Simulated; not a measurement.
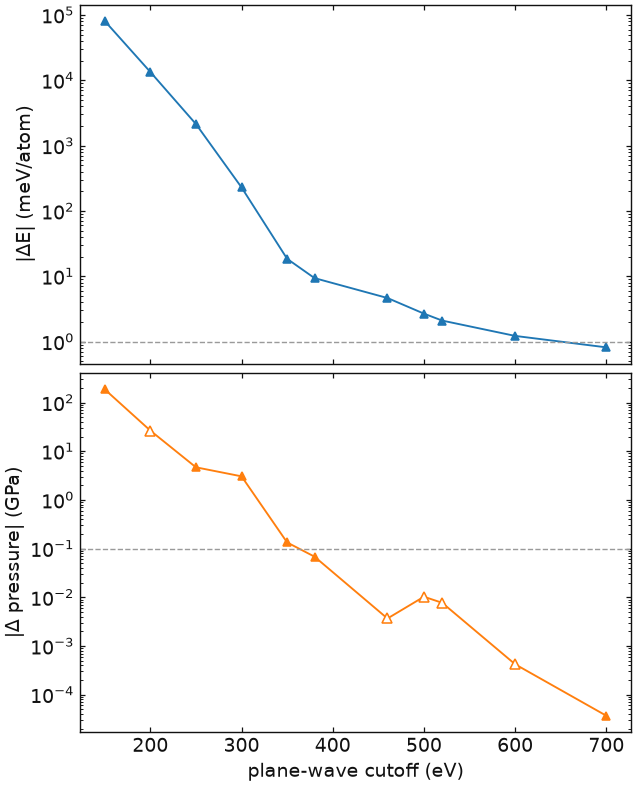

One cell, run at 12 values of the plane-wave cutoff (density cutoff scaled with it).
Ni3Ge (Pm-3m, 4 atoms in the cell); DFT r2SCAN, scalar-relativistic, plane waves, PAW; 12×12×12 k-mesh, Gaussian smearing of 0.1 eV, no spin polarisation.
ΔE is the free energy less its value at the largest setting, 850 eV.
Dashed lines or grey bands mark the tolerance: 1 meV/atom and 0.1 GPa.
On logarithmic panels, open markers lie below the reference value and filled ones above.
The pressure holds the program's Pulay correction for the finite basis; without it, low cutoffs would be much further off.
Values: 150 eV, 200 eV, 250 eV, 300 eV, 350 eV, 380 eV, 460 eV, 500 eV, 520 eV, 600 eV, 700 eV and 850 eV.

**From which setting is the free energy converged to 1 meV/atom?**

The free energy is within 1 meV/atom of the largest setting's value from 700 eV on. It is off by 81000 meV/atom at 150 eV, 9.4 meV/atom at 380 eV and 1.2 meV/atom at 600 eV (always above it). The smaller bases give higher energies, which fall towards the limit as the basis grows.

**How does the pressure behave (tolerance 0.1 GPa)?**

The pressure is within 0.1 GPa of the largest setting's value from 380 eV on. It is off by 190 GPa at 150 eV, 4.7 GPa at 250 eV and 0.13 GPa at 350 eV.

Timing: 12 timed runs behind this (r2SCAN single point; inputs of 4 atoms) needed 3.3 to 22 s of wall time each (median 8.1 s), on one thread of Intel Xeon 6975P-C (Granite Rapids). Launch command: `dft run input.yaml --threads 1 --pin off --max-ram 2560MiB --backend cpu --events-out ev --progress --plain --runs-dir out`. The hosts were shared, so the times are rough. The program was a development build.
